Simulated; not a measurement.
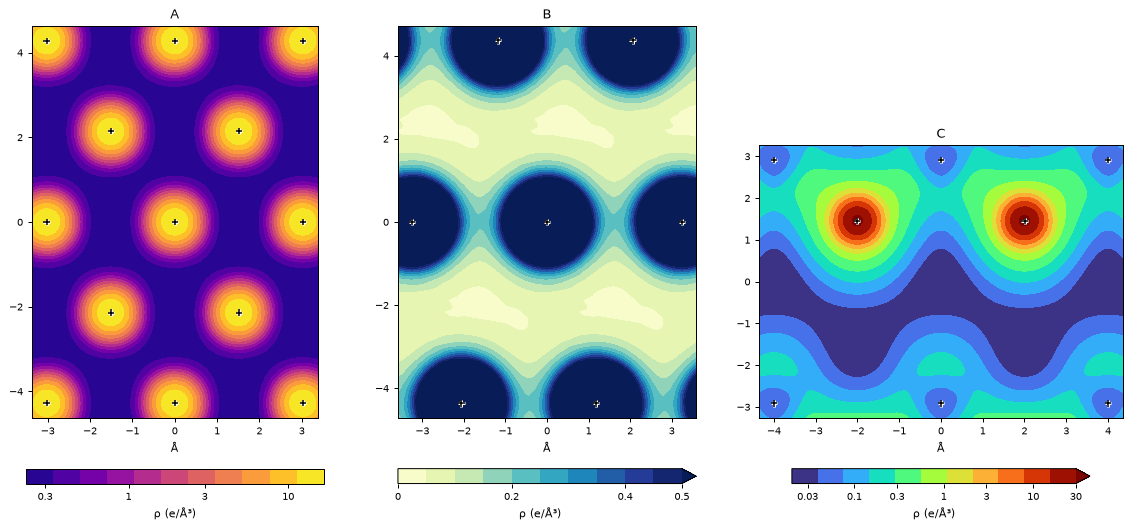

The valence pseudo-density of 3 systems, each on a plane through atoms (crosses mark nuclei in the plane).

Theory: DFT, PBEsol, PAW with the program's default frozen-core files, scalar-relativistic.

System 1: Bi, the (110) plane of the conventional cell. Space group C2/m; changed on purpose from its base cell (zz strain of -2 %, PAW files); computed pressure about 3 GPa in this cell.

```cif
data_structure
_symmetry_space_group_name_H-M 'P 1'
_symmetry_Int_Tables_number 1
_cell_length_a 6.6726
_cell_length_b 6.1108
_cell_length_c 3.2422
_cell_angle_alpha 90.000
_cell_angle_beta 110.793
_cell_angle_gamma 90.000
_cell_volume 123.59
loop_
_atom_site_label
_atom_site_type_symbol
_atom_site_fract_x
_atom_site_fract_y
_atom_site_fract_z
_atom_site_occupancy
Bi1 Bi 0.25180 0.00000 0.14900 1
Bi2 Bi 0.75180 0.50000 0.14900 1
Bi3 Bi 0.24820 0.50000 0.85100 1
Bi4 Bi 0.74820 0.00000 0.85100 1
```

System 2: V, the (11̄0) plane of the conventional cell. Space group Im-3m; computed pressure about −12 GPa in this cell; the program warned that a starting moment wasn't kept; spin-polarised, but the moments vanished.

System 3: AlAs, the (010) plane of the conventional cell. Space group I-4m2; changed on purpose from its base cell (zz strain of +3 %, PAW files).

### Match each panel to its system.

Panel A is system 2, V: the plane holds V. V–V (2.62 Å): ρ at the midpoint is about 0.28 e/Å³. Panel B is system 1, Bi: the plane holds Bi. Bi–Bi (3.24 Å): ρ at the midpoint is about 0.21 e/Å³. Panel C is system 3, AlAs: the plane holds Al and As. Al–As (2.48 Å): ρ at the midpoint is about 0.46 e/Å³.

Timing: 3 timed runs behind this took 10 to 19 s of wall time each, on one thread of Arm Neoverse V1 or Arm Neoverse V2. Launch command: `dft run input.yaml --threads 1 --pin off --max-ram 3072MiB --backend cpu --events-out ev --progress --plain --runs-dir out`. The hosts were shared with other jobs. The program was a development build.
